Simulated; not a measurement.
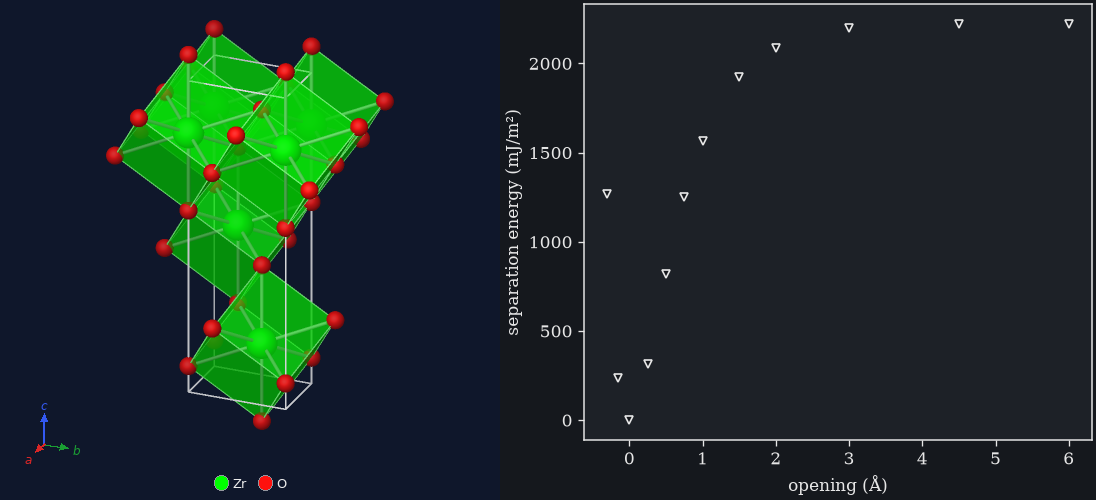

The figure shows the separation energy against opening for ZrO₂, space group Fm-3m (No. 225). The cell is drawn beside the plot.

Structure:
```
CELL_PARAMETERS angstrom
2.54472 -2.54472 0.00000
2.54472 0.00000 -2.54472
5.08944 5.08944 5.08944
ATOMIC_POSITIONS crystal
Zr 0.00000 0.00000 0.83335
Zr 0.33333 0.33333 0.50002
Zr 0.66667 0.66667 0.16668
O 0.66667 0.66667 0.41668
O 0.00000 0.00000 0.08335
O 0.33333 0.33333 0.75002
O 0.66667 0.66667 0.91668
O 0.00000 0.00000 0.58335
O 0.33333 0.33333 0.25002
```

Computed with an electronic-structure code: rigid opening of a crystal across a plane by lengthening cell vector c along the normal, one cut a cell, unrelaxed, by plane-wave density functional theory with PAW datasets, free energies less that of the undisturbed cell; scalar-relativistic. Level: r2SCAN, no spin polarisation.

- wave cutoff: 500 eV
- k mesh: 7×7×3
- occupations: Gaussian
- smearing width: 0.05 eV
- k shift: (0, 0, 0) (mesh steps)
- start: relaxed
- height of the cut: 0 (fraction of cell vector c)

Question: What work of separation does the curve reach?

Answer: The energy levels off at about 2220 mJ/m², the work of separating the two rigid halves, or 1110 mJ/m² for each new face on average.

Question: Does the undistorted structure sit at the bottom of the curve?

Answer: Yes: the energy rises on both sides of the starting structure, which is therefore a minimum along this path.

Question: What does the calculation give for the greatest sampled traction?

Answer: 19.6 GPa.

Keep in mind: odd k mesh can miss points on the zone edge.

Time and hardware: 12 of the runs behind this (r2SCAN single point; inputs of 9 atoms) needed 4.4 to 12 s of wall time each (median 7.4 s), on 2 threads of virtual AMD Turin (Zen 5). Launch command: `dft run input.yaml --threads 2 --pin off --max-ram 5120MiB --backend cpu --events-out ev --progress --plain --runs-dir out`. The hosts were shared, and the program was a development build.
